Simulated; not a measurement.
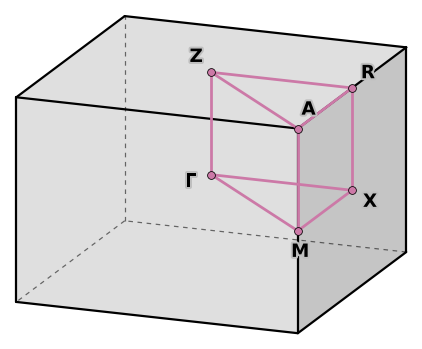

For AlGaP₂, the input geometry of an electronic-structure calculation (not necessarily at equilibrium): the figure shows the first Brillouin zone with its special points and a band path. All values are computed from the atomic coordinates in the standard setting (tolerance 0.002 Å).

Labels and path follow the convention of Hinuma et al. (2017), as computed by seekpath.

**Name the Bravais lattice of the crystal.**

A primitive tetragonal lattice (tP; extended symbol tP1). The zone is a parallelepiped in its combinatorial type: 6 faces (6 with 4 edges), 12 edges, 8 vertices.

**Write the standard path through the labelled points.**

Γ–X–M–Γ–Z–R–A–Z | X–R | M–A

The LDA single point behind this (4 atoms in its input) took 23 s of wall time on one thread of Arm Neoverse N1, with a peak memory of 0.39 GiB. The host was shared, so the time is rough. The program was a development build.
